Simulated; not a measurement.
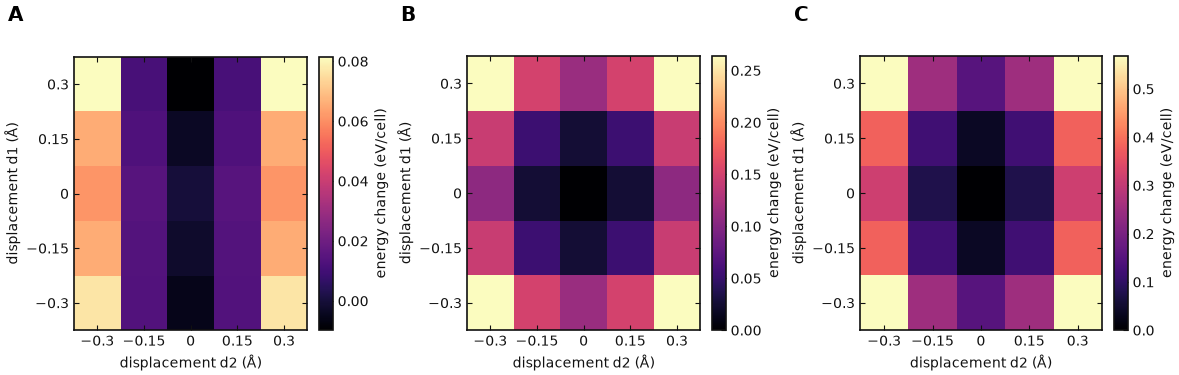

Each panel shows the map of the energy change over displacement d2 and displacement d1 for one of these solids: CuAu, P4/mmm (No. 123), 14.4 Å³/atom, moved atom 2, direction 1 [1.0, 0.0, 0.0], direction 2 [0.0, 0.0, 1.0]; Sb, P6_3/mmc (No. 194), 26.2 Å³/atom, moved atom 1, direction 1 [0.0, 1.0, 0.0], direction 2 [0.0, 0.0, 1.0]; YAu, Pm-3m (No. 221), 22.5 Å³/atom, moved atom 1, direction 1 [0.70711, 0.70711, 0.0], direction 2 [0.0, 0.0, 1.0].

How it was computed, with an electronic-structure code: one atom of a crystal moved over a plane, all else fixed, by plane-wave density functional theory with PAW datasets, free energies less that of the undisturbed cell, pressure positive in compression. Level: PBEsol, no spin polarisation.

Which panel belongs to which solid?

Answer. A is Sb (energy change from −0.0098 eV/cell to 0.0815 eV/cell); B is YAu (energy change from 0.0000 eV/cell to 0.2639 eV/cell); C is CuAu (energy change from 0.0000 eV/cell to 0.5682 eV/cell).

For CuAu, limits of the calculation: reference crystal is not relaxed.

For Sb, limits of the calculation: reference crystal is not relaxed.

For YAu, limits of the calculation: reference crystal is not relaxed.

Cost: 33 of the runs behind this (PBEsol single point; inputs of 2 atoms) took 6.7 to 95 s of wall time each (median 36 s), on one thread of Arm Neoverse V1 or Arm Neoverse V2. Launch command: `dft run input.yaml --threads 1 --pin off --max-ram 2560MiB --backend cpu --events-out ev --progress --plain --runs-dir out`. The hosts were shared with other jobs. The program was a development build.
